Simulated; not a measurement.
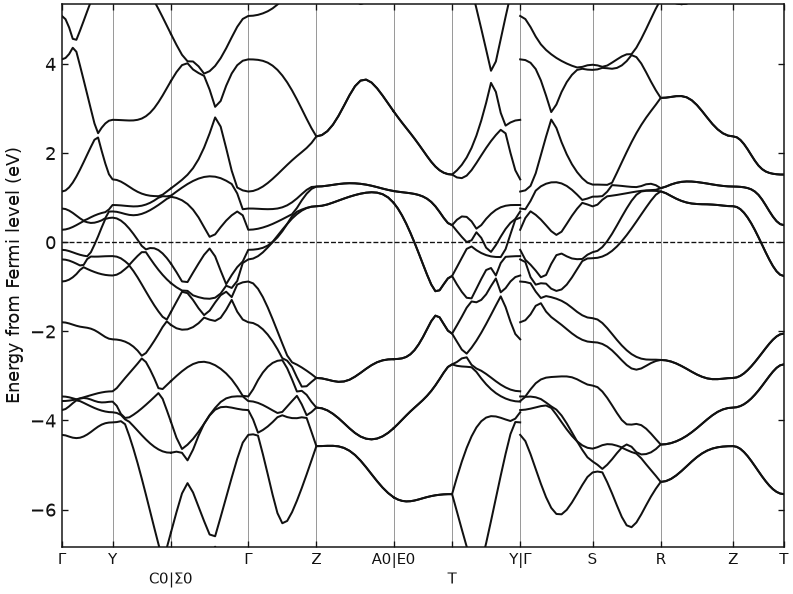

Band structure. Energies are counted from the Fermi level.

Calculation on CrB, space group Cmcm, 4 atoms in the cell; a = 4.18 Å, b = 4.18 Å, c = 2.91 Å, α = 90.00°, β = 90.00°, γ = 139.07°.

Method: DFT r2SCAN, scalar-relativistic, plane waves, PAW, spin-polarised, 16×16×14 k mesh, Gaussian smearing of 0.1 eV.

Is there a gap at the Fermi level?

A metal: 3 bands cross the Fermi level along this path.

Which levels at Γ lie nearest to the Fermi level?

At Γ the nearest levels lie 0.17 eV below and 0.28 eV above the Fermi level.

The run may have settled in a state above the lowest, so this need not be the ground state. Some starting moments didn't survive the run. The cell is at −5 GPa in this functional.

Time and hardware: the r2SCAN single point behind this (4 atoms in its input) took 9.1 min of wall time on one thread of Arm Neoverse V1. The host was shared with other jobs. The program was a development build.
